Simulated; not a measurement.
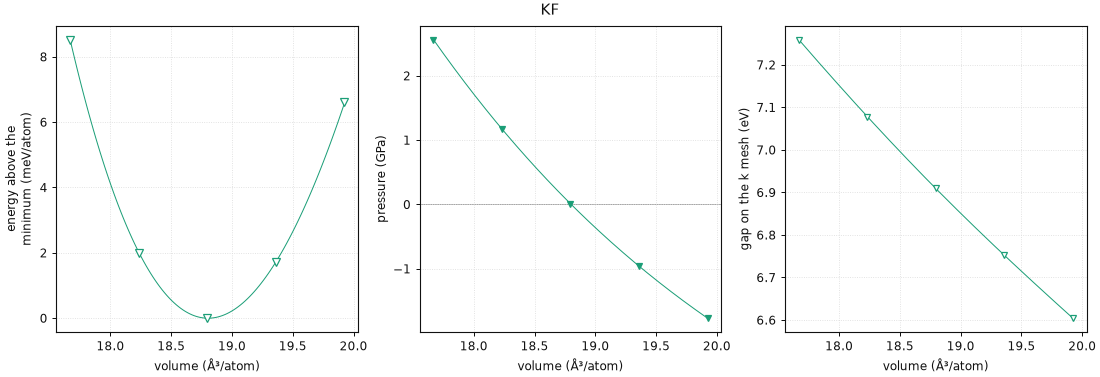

The picture above shows the energy above the minimum, pressure and gap on the k mesh against volume for KF, space group Fm-3m (No. 225).

Cell as given: a = 3.760 Å, b = 3.760 Å, c = 3.760 Å, α = 60.00°, β = 60.00°, γ = 60.00°; 2 atoms.

Method: third-order Birch-Murnaghan fit to density functional energies at scaled volumes of the given relaxed cell, shape and atoms relaxed at each volume (as far as symmetry leaves them free); energies count from the fitted minimum; plane waves with PAW datasets, Γ-centred k mesh. Level: r2SCAN, no spin polarisation.

wave cutoff 500 eV; k mesh 8×8×8; occupations Gaussian; smearing width 0.02 eV.

> What equilibrium volume and bulk modulus follow from the curve?

A third-order Birch–Murnaghan fit gives V0 = 18.80 Å³/atom, B0 = 35.3 GPa and B′ = 4.9.

> How does the pressure vary with volume?

It falls from 2.56 GPa at volume 17.668 Å³/atom to −1.77 GPa at 19.923 Å³/atom, and changes sign near 18.80 Å³/atom.

The computed values:

| volume (Å³/atom) | energy above the minimum (meV/atom) | pressure (GPa) | gap on the k mesh (eV) |
| --- | --- | --- | --- |
| 17.668 | 8.5 | 2.56 | 7.259 |
| 18.232 | 2.0 | 1.17 | 7.078 |
| 18.795 | 0.0 | 0.01 | 6.909 |
| 19.359 | 1.7 | −0.96 | 6.752 |
| 19.923 | 6.6 | −1.77 | 6.604 |

Wall times with 2 atoms in the input, where recorded: r2SCAN single point (4 runs), 1.9 to 2 s each; r2SCAN cell relaxation, 5.8 s. They ran on one thread of Arm Neoverse V2. Launch command: `dft run input.yaml --threads 1 --pin off --max-ram 2560MiB --backend cpu --events-out ev --progress --plain --runs-dir out`. Each time covers all that its run computed. The hosts were shared, and the program was a development build.
